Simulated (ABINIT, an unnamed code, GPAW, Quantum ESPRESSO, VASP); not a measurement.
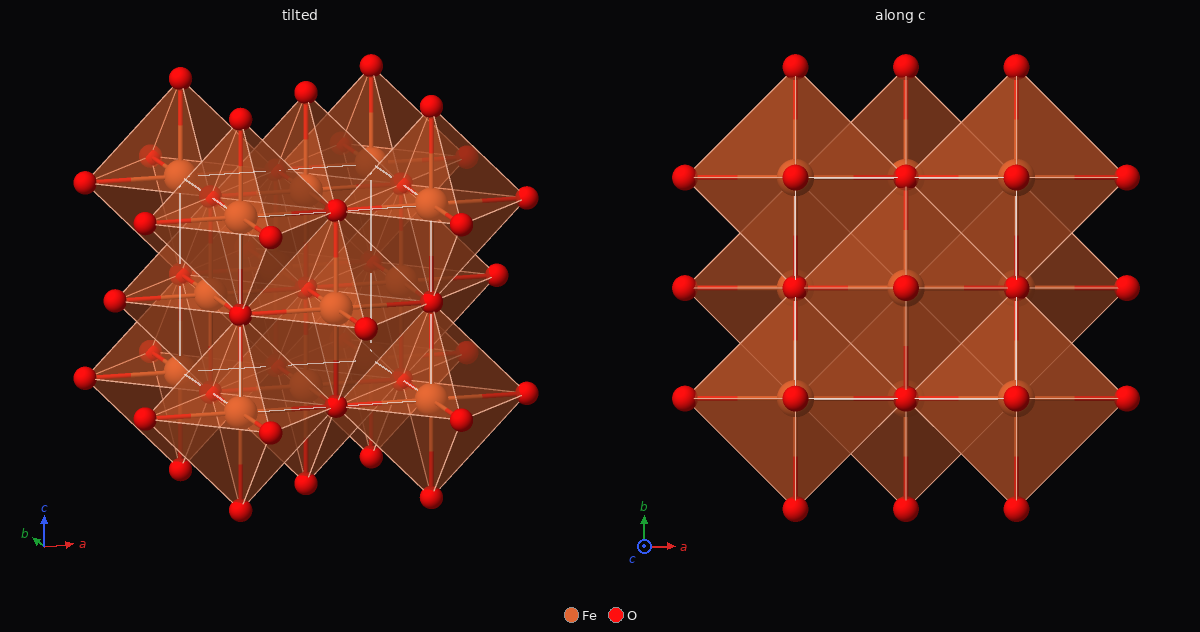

FeO, rock salt (NaCl type), space group Fm-3m (No. 225), a = 4.311 Å, b = 4.311 Å, c = 4.311 Å, α = 90.00°, β = 90.00°, γ = 90.00° (10.01 Å³/atom). Shown here is a polyhedral view of the crystal, taken slightly off an axis and along the c axis. The edges of the conventional unit cell are marked. Some atoms of the next cells are drawn as well. The cell is a structure as deposited in the Crystallography Open Database.

The cell was scaled uniformly, at fixed shape and fractional positions, in six programs or potential sets. Alike in all runs: functional PBE; k mesh 11 × 11 × 11 on the run's cell of 2 atoms; occupations fermi-dirac, width 0.05 eV; collinear spin, ferromagnetic start; no spin-orbit coupling.

Energies from VASP (PBE potentials, release 64 Fe, O):

| volume (Å³/atom) | E − E(lowest point) (meV/atom) |
| --- | --- |
| 9.413 | 23.88 |
| 9.613 | 10.27 |
| 9.813 | 2.52 |
| 10.013 | 0.00 |
| 10.214 | 2.13 |
| 10.414 | 8.44 |
| 10.614 | 18.52 |

Q: What equilibrium volume and bulk modulus do these points give?

A: V0 = 10.02 Å³/atom (a0 = 4.311 Å), B0 = 186 GPa and B0′ = 4.6. V0 lies 0.0 % above the volume of the cell as given.

The same fit in all programs:

| program | V0 (Å³/atom) | a0 (Å) | B0 (GPa) | B0′ |
| --- | --- | --- | --- | --- |
| VASP (PBE potentials, release 64 Fe, O) | 10.02 | 4.311 | 186 | 4.6 |
| unnamed code (unnamed-code PAW soft_1) | ? | ? | ? | ? |
| Quantum ESPRESSO (SSSP 1.3 efficiency) | 10.05 | 4.316 | 184 | 4.6 |
| ABINIT (JTH PAW PBE v2.0) | 10.00 | 4.308 | 186 | 4.6 |
| unnamed-code LAPW (all-electron) | 10.00 | 4.309 | 185 | 4.5 |
| GPAW (PAW data 1.2.1) | 10.09 | 4.322 | 188 | 4.5 |

Q: Estimate the row of the unnamed code (unnamed-code PAW soft_1).

A: V0 = 10.01 Å³/atom, a0 = 4.310 Å, B0 = 185 GPa and B0′ = 4.4. The other rows span 10.00 to 10.09 Å³/atom and 184 to 188 GPa.

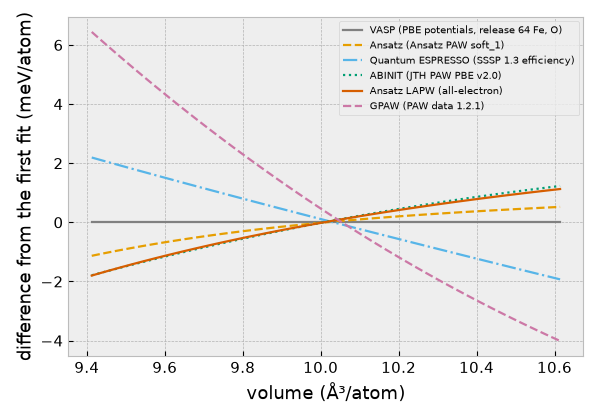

Each fitted curve, counted from its own minimum, less that of VASP (PBE potentials, release 64 Fe, O). With one functional throughout, the spread comes from potentials, basis sets and numerical settings; B0′ is uncertain by a few tenths over so narrow a range. Each run keeps the magnetic state that it reached from a ferromagnetic start.

Caveat: a cell with one magnetic atom can't hold antiferromagnetic order, which such compounds often take.

Wall times with 2 atoms in the input: PBE equation of state in the unnamed code (2 runs), 20 s to 1.8 min each on 1 to 2 threads. Each time covers all that its run computed. The hosts were shared with other jobs. The unnamed code was a development build. Quantum ESPRESSO was version 7.5.
